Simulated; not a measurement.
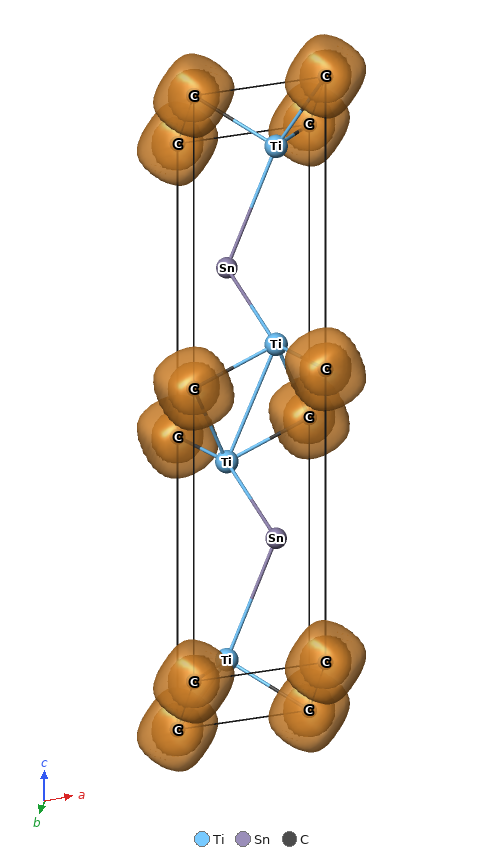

*Ti2SnC. Isosurface of the electron localisation function at 0.75 (orange), seen at an oblique angle. Only the valence region is drawn (cores and ρ < 0.01 e/Å³ removed). Sticks mark near contacts.*

Space group P6₃/mmc; a structure from a database of computed crystals, not necessarily the ambient phase; computed without spin polarisation.

These are results of DFT r2SCAN, scalar-relativistic, plane waves, PAW, not measurements.

Core electrons are frozen (PAW), and the valence fields are smoothed inside the atomic spheres.

Question: Identify the bonds, lone pairs and shells in this picture.

Answer: The surface consists of two regions wrapped around C (the valence shell of each), counted in one cell of 8 atoms. Any copies at cell faces, edges or corners count once. Profiles from the grid: Ti–C (2.14 Å): the ELF peaks at about 0.80 in the valence shell of C, 0.7 Å from its nucleus, and is about 0.25 at the midpoint. Ti–Ti (2.88 Å): the ELF is about 0.20 at the midpoint (no shared electron pair shows on this line).

Timing: a run of the r2SCAN single point behind this (8 atoms in its input) took 1.9 min of wall time on 2 threads of Arm Neoverse V1, with a peak memory of 1.2 GiB. The command was `dft run input.yaml --threads 2 --pin off --max-ram 5120MiB --backend cpu --events-out ev --progress --plain --runs-dir out`. The host was shared, and the program was a development build.
